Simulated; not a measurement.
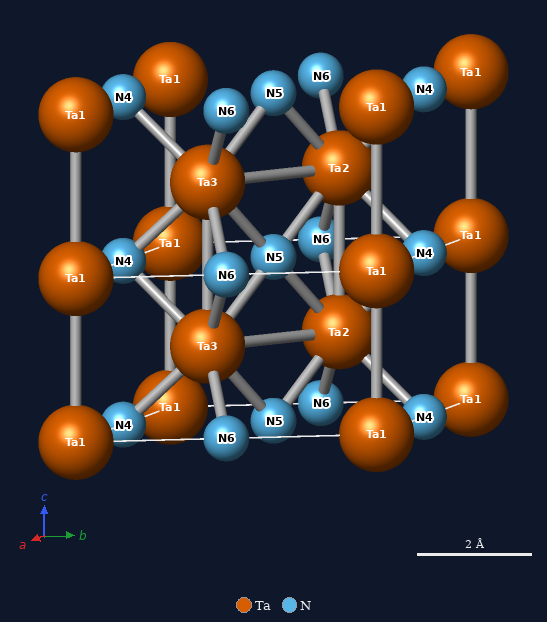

Fig. 1: The input geometry of run A (ball-and-stick view of the cell of the calculation, repeated 1 × 1 × 2, seen slightly off an axis; atoms are numbered from 1 in the order of the input).

**Mending a single-point calculation on TaN**

System: TaN (6 atoms in the cell).
Method of run A: DFT, lda+u, plane waves, PAW.

The structure derives from an entry of the Crystallography Open Database. Text and figures count atoms from 1; the logs count them from 0 in places.

### The input, run A
```yaml
crystal:
  lattice:
    - [5.4132929895, 0.0, 0.0]
    - [-2.7066464948, 4.688049247, 0.0]
    - [0.0, 0.0, 2.9035873944]
  atoms:
    - { symbol: Ta, position: [0.0, 0.0, 0.0] }
    - { symbol: Ta, position: [0.3333333333, 0.6666666667, 0.5] }
    - { symbol: Ta, position: [0.6666666667, 0.3333333333, 0.5] }
    - { symbol: "N", position: [0.5, 0.0, 0.0] }
    - { symbol: "N", position: [0.5, 0.5, 0.0] }
    - { symbol: "N", position: [0.0, 0.5, 0.0] }
basis:
  ecutwfc: 420
kpoints:
  mp_grid: { grid: [12, 12, 16] }
hamiltonian:
  xc: lda+u
scf:
  occupations: { method: gaussian, width: 0.15 }
  max_iter: 80
output:
  forces: true
  eigenvalues: true
  stress: true
```

Launched with:
```bash
dft run input.yaml --threads 2 --pin off --max-ram 5120MiB --backend cpu --events-out ev --progress --plain --runs-dir out
```

Hardware: 2 threads of Intel Xeon @ 2.50GHz (Skylake/Cascade Lake), 189 GiB of memory available, shared host.

### Output (run A)
```
Error: YAML parse error: error: line 18 column 7: hamiltonian.xc: unknown variant `lda+u`, expected one of `lda`, `lda-pw`, `pw92`, `pbe`, `pbesol`, `rpbe`, `revpbe`, `blyp`, `pbe0`, `revpbe0`, `b3lyp`, `b3lyp5`, `hse06`, `wpbeh`, `hiss`, `lc_wpbe`, `cam_b3lyp`, `hf`, `r2scan`, `r2scanh`, `r2scan0`, `r2scan50`
  --> <input>:18:7
   |
16 |   mp_grid: { grid: [12, 12, 16] }
17 | hamiltonian:
18 |   xc: lda+u
   |       ^ hamiltonian.xc: unknown variant `lda+u`, expected one of `lda`, `lda-pw`, `pw92`, `pbe`, `pbesol`, `rpbe`, `revpbe`, `blyp`, `pbe0`, `revpbe0`, `b3lyp`, `b3lyp5`, `hse06`, `wpbeh`, `hiss`, `lc_wpbe`, `cam_b3lyp`, `hf`, `r2scan`, `r2scanh`, `r2scan0`, `r2scan50`
19 | scf:
20 |   occupations: { method: gaussian, width: 0.15 }
   |
```

**What went wrong, and how is the input to be mended?**

A setting was made wrong on purpose: an unknown functional (`hamiltonian.xc`). The program refused the input: “YAML parse error: error: line 18 column 7: hamiltonian.xc: unknown variant `lda+u`, expected one of `lda`, `lda-pw`, `pw92`, `pbe`, `pbesol`, `rpbe`, `revpbe`, `blyp`, `pbe0`, `revpbe0`, `b3lyp`, `b3lyp5`, `hse06`, `wpbeh`, `hiss`, `lc_wpbe`, `cam_b3lyp`, `hf`, `r2scan`, `r2scanh`, `r2scan0`, `r2scan50` --> …”

A run of the same system that converges differs from this input as follows (lines with − go, lines with + come):
```diff
-  xc: lda+u
+  xc: pbesol
-  max_iter: 80
```

### Output, shortened to warnings, some set-up lines, iterations and results (run B)
```
Basis set: ecut = 420 eV, 1443 PW (Γ), exchange–correlation on 80×80×40 points (8 copies of the dense FFT grid, shifted against one another)
Symmetry: 24 space group operations
k-points: 171 of 2304
Initial density: superposition of atomic densities (neutral atoms: chi_scale 0, normalization atom), corrected by the library's trained network
[...]
SCF iter   1: F=—  HF=-30559.887522 eV  |F-HF|=—  |Δ(HF+E_count)|=         —  Δρ=1.08e-2  dr2=1.04e-1  ethr=1.77e-3  ⟨swp⟩=4.8  Hψ=22499  notcnv=0
SCF iter   2: F=—  HF=-30559.870473 eV  |F-HF|=—  |Δ(HF+E_count)|=   1.70e-2  Δρ=3.45e-3  dr2=8.48e-3  ethr=1.93e-4  ⟨swp⟩=2.0  Hψ=8027  notcnv=0  defer=2
SCF iter   3: F=—  HF=-30559.869094 eV  |F-HF|=—  |Δ(HF+E_count)|=   1.38e-3  Δρ=1.76e-3  dr2=2.40e-3  ethr=1.57e-5  ⟨swp⟩=2.2  Hψ=6636  notcnv=0  defer=2
SCF iter   4: F=—  HF=-30559.868549 eV  |F-HF|=—  |Δ(HF+E_count)|=   5.45e-4  Δρ=3.63e-4  dr2=1.05e-4  ethr=4.44e-6  ⟨swp⟩=2.0  Hψ=7573  notcnv=0  defer=2
SCF iter   5: F=—  HF=-30559.868524 eV  |F-HF|=—  |Δ(HF+E_count)|=   2.59e-5  Δρ=1.15e-4  dr2=9.08e-6  ethr=1.94e-7  ⟨swp⟩=2.0  Hψ=7845  notcnv=0  defer=2
SCF iter   6: F=—  HF=-30559.868572 eV  |F-HF|=—  |Δ(HF+E_count)|=   4.89e-5  Δρ=2.16e-5  dr2=4.06e-7  ethr=1.68e-8  ⟨swp⟩=2.2  Hψ=8018  notcnv=0  defer=2
SCF iter   7: F=-30559.868572 eV  HF=-30559.868572 eV  |F-HF|=3.57e-9  |Δ(HF+E_count)|=   2.95e-8  Δρ=3.75e-6  dr2=8.61e-9  ethr=1.85e-10  ⟨swp⟩=9.1  Hψ=23709  notcnv=0
SCF 1 converged in 7 iterations: F = -30559.868572 eV  dr2 = 8.61e-9
SCF converged after 7 iterations
Free energy (F): -30559.868572 eV
Harris-Foulkes:  -30559.868572 eV  (|F-HF|=3.57e-9)
Internal energy: -30559.859324 eV  (E = F + TS)
E sigma→0 (E₀):  -30559.863948 eV
Entropy (-TS):   -0.009249 eV (-1.541 meV/atom)
Fermi energy:    17.718667 eV
--- Per-component energies (eV) ---
  E_band       = -310.192762
  E_kinetic    = 1481.808252
  E_local      = -2260.484734  (includes V_loc(G=0)·N_el)
  E_nonlocal   = 185.867694
  E_hartree    = 760.608235
  E_xc         = -827.580246
  E_vxc        = -836.998085  (∫ρ·V_xc dr)
  E_paw        = -25183.617612  (= ΣΔE_a)
  E_vpaw       = -401.602935  (= ΣTr[D̂ρ^β])
  E_aug_tail   = 0.000804  (compensation charges beyond the density's cutoff)
  E_ewald      = -4717.186952
  E_core_change = 0.725236  (= ΣΔE_core)
  E_smearing   = -0.009249  (= −TS)
  E_closure    = -0.000000  (closes the sum)
  Σ components = -30559.868572   (vs F -30559.868572, Δ=0.00e0)
--- Forces (eV/Å), atoms counted from 1 ---
  atom   1  Ta    -0.00000000     0.00000000     0.00000000
  atom   2  Ta    -0.00000000     0.00000000    -0.00000000
  atom   3  Ta     0.00000000    -0.00000000     0.00000000
  atom   4  N      0.00000000     0.00000000     0.00000000
  atom   5  N      0.00000000     0.00000000     0.00000000
  atom   6  N      0.00000000     0.00000000    -0.00000000
  max |Σ_I F_I| component: 4.73e-30 eV/Å
--- Stress (GPa, compression-positive) ---
      -20.924140      -0.000000       0.000000
       -0.000000     -20.924140       0.000000
        0.000000       0.000000     -13.675534
  P = ⅓ Tr σ = -18.5079 GPa (-185.079 kbar)
```

### The two runs side by side

| quantity | run A | run B |
| --- | --- | --- |
| outcome | refused | converged |
| free energy per atom (eV) | – | −5093.3114 |
| gap on the mesh (eV) | – | 0.00 |
| pressure (GPa) | – | −18.51 |
| volume per atom (Å³) | – | 12.28 |
| largest force (eV/Å) | – | 0.000 |
| SCF iterations | – | 7 |
| irreducible k-points | – | 171 |
| plane waves at Γ | – | 1443 |

Notes on run B: Spin–orbit coupling is left out, which matters for Ta. The cell is under a tension of 18.5 GPa at this level, so it is not at its volume of zero pressure.
